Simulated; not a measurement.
This input was run:

```yaml
crystal:
  lattice:
    - [4.2976524075, 0.0, 0.0]
    - [-2.1488262038, 3.7218761616, 0.0]
    - [0.0, 0.0, 7.0078730001]
  atoms:
    - { symbol: Cd, position: [0.3333333333, 0.6666666667, 0.009644] }
    - { symbol: Cd, position: [0.0, 0.0, 0.490227] }
    - { symbol: Se, position: [0.3333333333, 0.6666666667, 0.625746] }
    - { symbol: S, position: [0.0, 0.0, 0.122382] }
kpoints:
  mp_grid: { grid: [7, 7, 4] }
  band_path:
    path:
      - [0.0, 0.0, 0.0]
      - [0.5, 0.0, 0.0]
      - [0.3333333333, 0.3333333333, 0.0]
      - [0.0, 0.0, 0.0]
      - [0.0, 0.0, 0.5]
      - [0.5, 0.0, 0.5]
      - [0.3333333333, 0.3333333333, 0.5]
      - [0.0, 0.0, 0.5]
    npoints: 10
scf:
  occupations: { method: fermi_dirac, width: 0.05 }
hamiltonian:
  xc: pbesol
  pseudopotentials:
    kind: all_electron
    lapw: { basis_error: 0.002 }
    dirac_shells: { Cd: ["3p", "3d"], S: ["2p"], Se: ["3p"] }
output:
  forces: true
  stress: true
  eigenvalues: true
```

System: Cd$_{2}$SeS, space group P3m1 (No. 156), 4 atoms in the cell.

Computed with an electronic-structure code: PBEsol, all-electron LAPW, inner shells corrected to Dirac's equation, no spin polarisation, no spin-orbit coupling, 7×7×4 k mesh, Fermi-Dirac smearing of 0.05 eV.

What does the calculation give for the electronic structure? The path is Γ–M–K–Γ–A–L–H–A.

The material is gapped. The gap along this path is 0.56 eV and direct: both edges lie at Γ. Two bands meet at the valence-band top at Γ: it is doubly degenerate (spin aside). The next level lies only 0.16 eV lower. The top valence band spans 1.6 eV and the lowest conduction band 3.8 eV. The direct gaps are 2.33 eV at A, 0.56 eV at Γ and 4.02 eV at L.

Spin-orbit coupling is left out, which matters for Se. LDA, GGA and most meta-GGA functionals understate gaps. The cell comes from a database of computed structures, and whether it is the stable form of this composition wasn't checked.

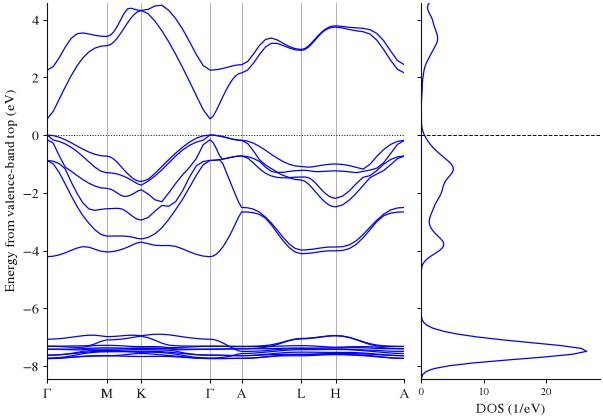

Band structure and density of states. Energies are counted from the top of the valence band. The path runs straight from each named point to the next. The DOS curve is built from the levels of the k mesh with Gaussians 0.55 eV wide, which also blur the band edges; ripples of that width can come from the mesh.

Time and hardware: the PBEsol band structure behind this (4 atoms in its input) took 39 s of wall time on 2 threads of Arm Neoverse V2, with a peak memory of 0.46 GiB. The command was `dft run input.yaml --threads 2 --pin off --max-ram 8192MiB --backend cpu --events-out ev --progress --plain --runs-dir out`. The host was shared, and the program was a development build.
